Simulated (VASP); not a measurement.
## Run report: Si, geometry relaxation (part 2 of 3)

Continued. System: Si (Ia-3, 8 atoms in the cell). Method: Kohn-Sham DFT of a periodic cell, LDA, VASP PAW LDA potentials, recommended, no spin polarisation (VASP 6.6.1); cutoff 600 eV, 8×8×8 k-mesh, methfessel-paxton of 0.1 eV. The structure derives from an entry of the Crystallography Open Database.

Geometry of the input (Å; fractional positions):
```
-3.3180  3.3180  3.3180
3.3180  -3.3180  3.3180
3.3180  3.3180  -3.3180
Si 0.2006  0.2006  0.2006
Si 0.5000  0.0000  0.2994
Si 0.2994  0.5000  -0.0000
Si -0.0000  0.2994  0.5000
Si 0.7994  0.7994  0.7994
Si 0.5000  -0.0000  0.7006
Si 0.7006  0.5000  0.0000
Si -0.0000  0.7006  0.5000
```

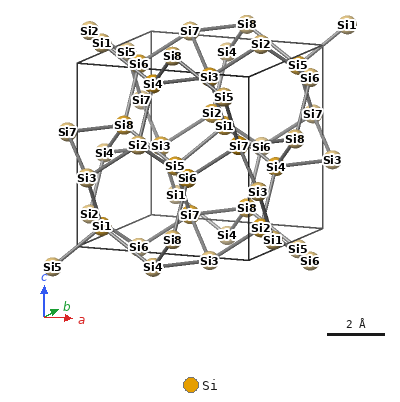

Figure 1. The structure as given in the input (ball-and-stick view of the cell 2 times as large as that of the calculation, set on its symmetry axes, seen slightly off an axis; neighbours outside the cell are drawn fainter; atoms are numbered from 1 in the order of the input). An atom can appear more than once, as a periodic image.

## Parts of OUTCAR, continued
```
 Following reciprocal coordinates:
            Coordinates               Weight
  0.000000  0.000000  0.000000      1.000000
  0.125000  0.000000  0.000000     12.000000
  0.250000  0.000000  0.000000     12.000000
  0.375000  0.000000  0.000000     12.000000
  0.500000  0.000000  0.000000      6.000000
  0.125000  0.125000  0.000000     24.000000
  0.250000  0.125000  0.000000     24.000000
  0.375000 -0.000000 -0.250000     24.000000
  0.375000  0.125000  0.000000     24.000000
  0.500000  0.000000 -0.375000     24.000000
  0.250000  0.250000  0.000000     24.000000
  0.375000  0.250000  0.000000     24.000000
  0.125000  0.125000  0.125000      8.000000
  0.250000  0.125000  0.125000     24.000000
  0.375000  0.125000  0.125000     12.000000
 -0.125000  0.125000  0.125000      6.000000
  0.250000  0.250000  0.125000     24.000000
 -0.250000  0.250000  0.125000     12.000000
  0.125000 -0.125000  0.250000     12.000000
 -0.375000  0.375000  0.125000     12.000000
  0.125000 -0.125000  0.375000     12.000000
 -0.250000  0.375000  0.125000     24.000000
  0.500000  0.500000  0.125000     12.000000
 -0.375000  0.500000  0.125000     24.000000
 [... further k-points ...]
   k-points           NKPTS =     35   k-points in BZ     NKDIM =     35   number of bands    NBANDS=     21
   number of dos      NEDOS =    301   number of ions     NIONS =      8
   total plane-waves  NPLWV = 110592
   dimension x,y,z NGX =    48 NGY =   48 NGZ =   48
   dimension x,y,z NGXF=    96 NGYF=   96 NGZF=   96
   ions per type =               8
   NGX,Y,Z   is equivalent  to a cutoff of  13.89, 13.89, 13.89 a.u.
   NGXF,Y,Z  is equivalent  to a cutoff of  27.77, 27.77, 27.77 a.u.
 SYSTEM =  Si
   PREC   = accura    normal or accurate (medium, high low for compatibility)
   ISTART =      0    job   : 0-new  1-cont  2-samecut
   ICHARG =      2    charge: 1-file 2-atom 10-const
   ISPIN  =      1    spin polarized calculation?
   LNONCOLLINEAR =      F non collinear calculations
   LSORBIT =      F    spin-orbit coupling
   LASPH  =      T    aspherical Exc in radial PAW
   ENCUT  =  600.0 eV  44.10 Ry    6.64 a.u.  11.48 11.48 11.48*2*pi/ulx,y,z
   NELM   =     80;   NELMIN=  2; NELMDL= -5     # of ELM steps
   EDIFF  = 0.1E-05   stopping-criterion for ELM
   LREAL  =      F    real-space projection
   EDIFFG = -.1E-01   stopping-criterion for IOM
   NSW    =     90    number of steps for IOM
   IBRION =      2    ionic relax: 0-MD 1-quasi-New 2-CG
   NFREE  =      1    steps in history (QN), initial steepest desc. (CG)
   ISIF   =      3    stress and relaxation
   ISYM   =      2    0-nonsym 1-usesym 2-fastsym
   POTIM  = 0.5000    time-step for ionic-motion
   TEBEG  =    0.0;   TEEND  =   0.0 temperature during run
   PSTRESS=    0.0 pullay stress
   NELECT =      32.0000    total number of electrons
   NUPDOWN=      -1.0000    fix difference up-down
   EMIN   =  10.00;   EMAX   =-10.00  energy-range for DOS
   EFERMI =   0.00;   METHOD = LEGACY
   ISMEAR =     1;   SIGMA  =   0.10  broadening in eV -4-tet -1-fermi 0-gaus
   EFERMI_NEDOS =   21; number of points for ismear=-14 and -15
   IALGO  =     38    algorithm
   IMIX   =      4    mixing-type and parameters
     AMIX     =   0.40;   BMIX     =  1.00
     AMIX_MAG =   1.60;   BMIX_MAG =  1.00
  volume/ion in A,a.u.               =      18.26       123.25
  Fermi-wavevector in a.u.,A,eV,Ry     =   0.986798  1.864779 13.248960  0.973771
  Thomas-Fermi vector in A             =   2.118206
   LORBIT       =      0    0 simple, 1 ext, 2 COOP (PROOUT), +10 PAW based schemes
   GGA     = CA    functional components
   LHFCALC =     F    Hartree Fock is set to
   AEXX    =    0.0000 exact exchange contribution
   IVDW    =     0    specifies the selected vdW correction
   LEPSILON=     F    determine dielectric tensor
   LRPA    =     F    only Hartree local field effects (RPA)
 conjugate gradient relaxation of ions
 non-spin polarized calculation
 Methfessel and Paxton  Order N= 1 SIGMA  =   0.10
  energy-cutoff  :      600.00
  volume of cell :      146.11
 maximum number of plane-waves:      4904
 NGX is ok and might be reduce to    48
   NGX = 23   NGY = 23   NGZ = 23

--------------------------------------- Ionic step        1  -------------------------------------------

 number of electron      31.9999999 magnetization

 Free energy of the ion-electron system (eV)
  ---------------------------------------------------
  ext. energy  EPLUGINS =         0.00000000
  ---------------------------------------------------
  free energy    TOTEN  =       -46.65537208 eV

  energy without entropy =      -46.65601794  energy(sigma->0) =      -46.65558737

------------------------ aborting loop because EDIFF is reached ----------------------------------------

  FORCE on cell =-STRESS in cart. coord.  units (eV):
  Direction    XX          YY          ZZ          XY          YZ          ZX
  --------------------------------------------------------------------------------------
  -------------------------------------------------------------------------------------
  Total       -1.9220118     -1.9220118     -1.9220118     -0.0000000     -0.0000000     -0.0000000
  in kB      -21.0754805    -21.0754805    -21.0754805     -0.0000000     -0.0000000     -0.0000000
  external PRESSURE =     -21.0754805 kB  Pullay stress =       0.0000000 kB

 VOLUME and BASIS-vectors are now :
 -----------------------------------------------------------------------------
  energy-cutoff  :      600.00
  volume of cell :      146.11
      direct lattice vectors                 reciprocal lattice vectors
    -3.318000000  3.318000000  3.318000000     0.000000000  0.150693189  0.150693189
     3.318000000 -3.318000000  3.318000000     0.150693189  0.000000000  0.150693189
     3.318000000  3.318000000 -3.318000000     0.150693189  0.150693189  0.000000000

 POSITION                                       TOTAL-FORCE (eV/Angst)
 -----------------------------------------------------------------------------------
      0.66559      0.66559      0.66559         0.116223      0.116223      0.116223
     -0.66559      2.65241      0.66559        -0.116223     -0.116223      0.116223
      0.66559     -0.66559      2.65241         0.116223     -0.116223     -0.116223
      2.65241      0.66559     -0.66559        -0.116223      0.116223     -0.116223
      2.65241      2.65241      2.65241        -0.116223     -0.116223     -0.116223
      0.66559      3.98359     -0.66559         0.116223      0.116223     -0.116223
     -0.66559      0.66559      3.98359        -0.116223      0.116223      0.116223
      3.98359     -0.66559      0.66559         0.116223     -0.116223      0.116223
 -----------------------------------------------------------------------------------
    total drift:                                0.000000      0.000000     -0.000000

  FREE ENERGIE OF THE ION-ELECTRON SYSTEM (eV)
  ---------------------------------------------------
  free  energy   TOTEN  =       -46.6553720813 eV

  energy  without entropy=      -46.6560179365  energy(sigma->0) =      -46.65558737

--------------------------------------- Ionic step        2  -------------------------------------------

 number of electron      32.0000000 magnetization

------------------------ aborting loop because EDIFF is reached ----------------------------------------

  FORCE on cell =-STRESS in cart. coord.  units (eV):
  Direction    XX          YY          ZZ          XY          YZ          ZX
  --------------------------------------------------------------------------------------
  -------------------------------------------------------------------------------------
  Total        0.8956417      0.8956417      0.8956417      0.0000000     -0.0000000     -0.0000000
  in kB       10.1705591     10.1705591     10.1705591      0.0000000     -0.0000000     -0.0000000
  external PRESSURE =      10.1705591 kB  Pullay stress =       0.0000000 kB

 VOLUME and BASIS-vectors are now :
 -----------------------------------------------------------------------------
  energy-cutoff  :      600.00
  volume of cell :      141.09
      direct lattice vectors                 reciprocal lattice vectors
    -3.279543157  3.279543157  3.279543157     0.000000000  0.152460259  0.152460259
     3.279543157 -3.279543157  3.279543157     0.152460259  0.000000000  0.152460259
     3.279543157  3.279543157 -3.279543157     0.152460259  0.152460259  0.000000000

 POSITION                                       TOTAL-FORCE (eV/Angst)
 -----------------------------------------------------------------------------------
      0.66342      0.66342      0.66342         0.124399      0.124399      0.124399
      2.61612     -0.66342      3.94296        -0.124399     -0.124399      0.124399
      3.94296      2.61612     -0.66342         0.124399     -0.124399     -0.124399
     -0.66342      3.94296      2.61612        -0.124399      0.124399     -0.124399
      2.61612      2.61612      2.61612        -0.124399     -0.124399     -0.124399
      0.66342      3.94296     -0.66342         0.124399      0.124399     -0.124399
     -0.66342      0.66342      3.94296        -0.124399      0.124399      0.124399
      3.94296     -0.66342      0.66342         0.124399     -0.124399      0.124399
 -----------------------------------------------------------------------------------
    total drift:                                0.000000      0.000000     -0.000000

  FREE ENERGIE OF THE ION-ELECTRON SYSTEM (eV)
  ---------------------------------------------------
  free  energy   TOTEN  =       -46.6900782871 eV

  energy  without entropy=      -46.6900716228  energy(sigma->0) =      -46.69007607

--------------------------------------- Ionic step        3  -------------------------------------------

 number of electron      32.0000000 magnetization

------------------------ aborting loop because EDIFF is reached ----------------------------------------

  FORCE on cell =-STRESS in cart. coord.  units (eV):
  Direction    XX          YY          ZZ          XY          YZ          ZX
  --------------------------------------------------------------------------------------
  -------------------------------------------------------------------------------------
  Total        0.4724917      0.4724917      0.4724917     -0.0000000      0.0000000      0.0000000
  in kB        5.3384275      5.3384275      5.3384275     -0.0000000      0.0000000      0.0000000
  external PRESSURE =       5.3384275 kB  Pullay stress =       0.0000000 kB

 VOLUME and BASIS-vectors are now :
 -----------------------------------------------------------------------------
  energy-cutoff  :      600.00
  volume of cell :      141.80
      direct lattice vectors                 reciprocal lattice vectors
    -3.285063834  3.285063834  3.285063834     0.000000000  0.152204044  0.152204044
     3.285063834 -3.285063834  3.285063834     0.152204044  0.000000000  0.152204044
     3.285063834  3.285063834 -3.285063834     0.152204044  0.152204044  0.000000000

 POSITION                                       TOTAL-FORCE (eV/Angst)
 -----------------------------------------------------------------------------------
      0.66373      0.66373      0.66373         0.122891      0.122891      0.122891
     -0.66373      2.62134      0.66373        -0.122891     -0.122891      0.122891
      0.66373     -0.66373      2.62134         0.122891     -0.122891     -0.122891
      2.62134      0.66373     -0.66373        -0.122891      0.122891     -0.122891
      2.62134      2.62134      2.62134        -0.122891     -0.122891     -0.122891
      0.66373      3.94879     -0.66373         0.122891      0.122891     -0.122891
     -0.66373      0.66373      3.94879        -0.122891      0.122891      0.122891
      3.94879     -0.66373      0.66373         0.122891     -0.122891      0.122891
 -----------------------------------------------------------------------------------
    total drift:                                0.000000      0.000000     -0.000000

  FREE ENERGIE OF THE ION-ELECTRON SYSTEM (eV)
  ---------------------------------------------------
  free  energy   TOTEN  =       -46.6911263225 eV

  energy  without entropy=      -46.6910873840  energy(sigma->0) =      -46.69111334

--------------------------------------- Ionic step        4  -------------------------------------------

 number of electron      32.0000000 magnetization

------------------------ aborting loop because EDIFF is reached ----------------------------------------

  FORCE on cell =-STRESS in cart. coord.  units (eV):
  Direction    XX          YY          ZZ          XY          YZ          ZX
  --------------------------------------------------------------------------------------
  -------------------------------------------------------------------------------------
  Total        0.0415742      0.0415742      0.0415742      0.0000000     -0.0000000      0.0000000
  in kB        0.4699438      0.4699438      0.4699438      0.0000000     -0.0000000      0.0000000
  external PRESSURE =       0.4699438 kB  Pullay stress =       0.0000000 kB

 VOLUME and BASIS-vectors are now :
```

Cost: the LDA cell relaxation behind this (8 atoms in its input) took 2 min on 2 MPI ranks of AMD EPYC 9R45 (Zen 5). Command: `mpirun -np 2 vasp_std > vasp.out`. The host was shared with other jobs.
